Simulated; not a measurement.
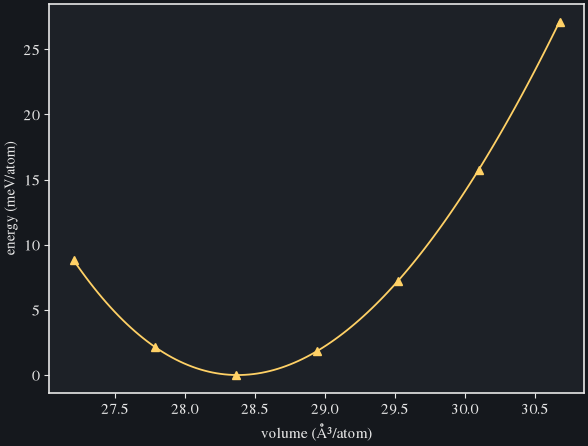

The picture above shows the energy against volume for CdSe, space group F-43m (No. 216).

Starting cell:
```
Cd Se
1.0
     0.00000    3.07027    3.07027
     3.07027    0.00000    3.07027
     3.07027    3.07027    0.00000
Cd Se
1 1
Direct
  0.00000 0.00000 0.00000
  0.25000 0.25000 0.25000
```

How it was computed, with an electronic-structure code: plane-wave DFT, no spin polarisation; energies at scaled volumes of the given cell, shape and fractions fixed, counted from the fit's minimum, third-order Birch-Murnaghan fit. Level: r2SCAN with D3(BJ).

```csv
setting,value
k mesh,8×8×8
occupations,Fermi–Dirac
smearing width,0.05 eV
potentials,built-in PAW
wave cutoff,500 eV
density cutoff,2000 eV
```

This calculation gives: equilibrium volume 28.38 Å³/atom and bulk modulus 53.9 GPa.

Now the level changes from r2SCAN with D3(BJ) to PBE with D3(BJ). The second calculation uses wave cutoff 420.0 eV. What happens?

The equilibrium volume rises from 28.38 to 28.53 Å³/atom (+0.5 %) and the bulk modulus falls from 53.9 to 50.1 GPa (−7.1 %).

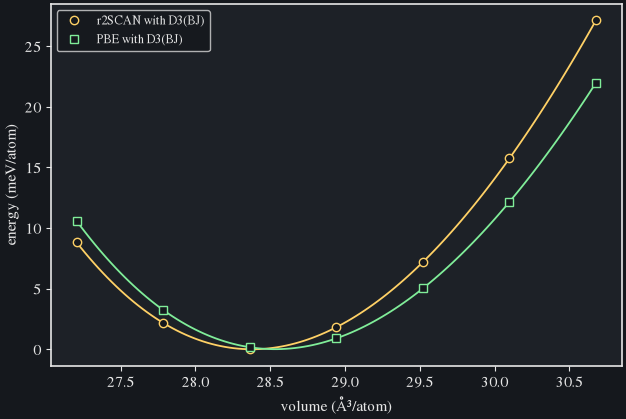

The two results together.

V0 and the bulk modulus come from third-order Birch–Murnaghan fits.

Wall-clock times with 2 atoms in the input: PBE+D3(BJ) single point (7 runs), 1.5 to 2.7 s each; r2SCAN+D3(BJ) single point (7 runs), 4.3 to 6.4 s each; PBE+D3(BJ) equation of state, 15 s; r2SCAN+D3(BJ) equation of state, 37 s. They ran on 2 threads of Arm Neoverse V1. This isn't a like-for-like benchmark. The hosts were shared with other jobs. The program was a development build.
